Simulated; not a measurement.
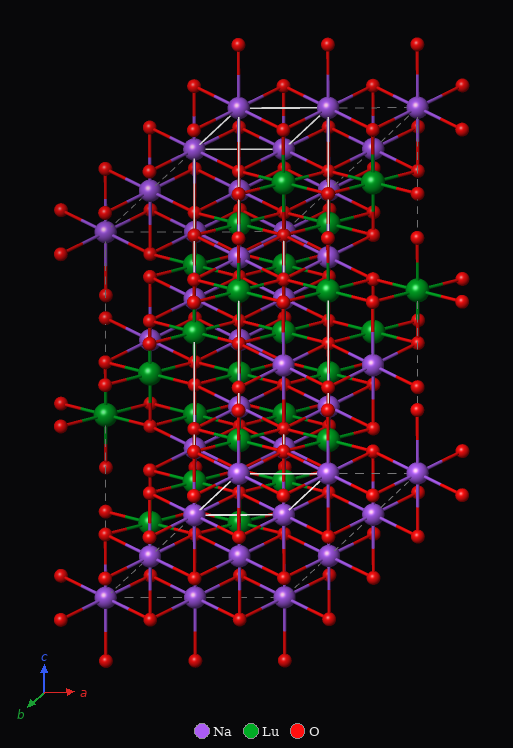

Drawn in the ball-and-stick manner and seen from a general direction. The solid frame is a single conventional unit cell within a 2×3×1 block. Some neighbours outside the box are added.

NaLuO₂, space group R-3m (No. 166), a = 3.41 Å, b = 3.41 Å, c = 16.44 Å, α = 90.00°, β = 90.00°, γ = 120.00°.

Method used: DFT, PBE, plane waves, PAW. It ran with 420 eV cutoff, k-points about 0.22 Å⁻¹ apart, Fermi-Dirac smearing of 0.02 eV, no spin polarisation.

Q: Is it conducting or gapped at this level?

A: An insulator at this level, with a gap of 3.46 eV, direct.

Q: What is the computed pressure?

A: The computed pressure is -2.0 GPa (stretched: it would shrink). The stress isn't hydrostatic: its largest component is 3.9 GPa in size.

The structure comes from a structure listed in the Materials Project. The cell was then strained or its atoms displaced on purpose. It was run through an electronic-structure code as a DFT input.

Timing: the PBE single point behind this (4 atoms in its input) took 4.4 s of wall time on 4 threads of Arm Neoverse V1, with a peak memory of 0.43 GiB. The host was shared, and the program was a development build.
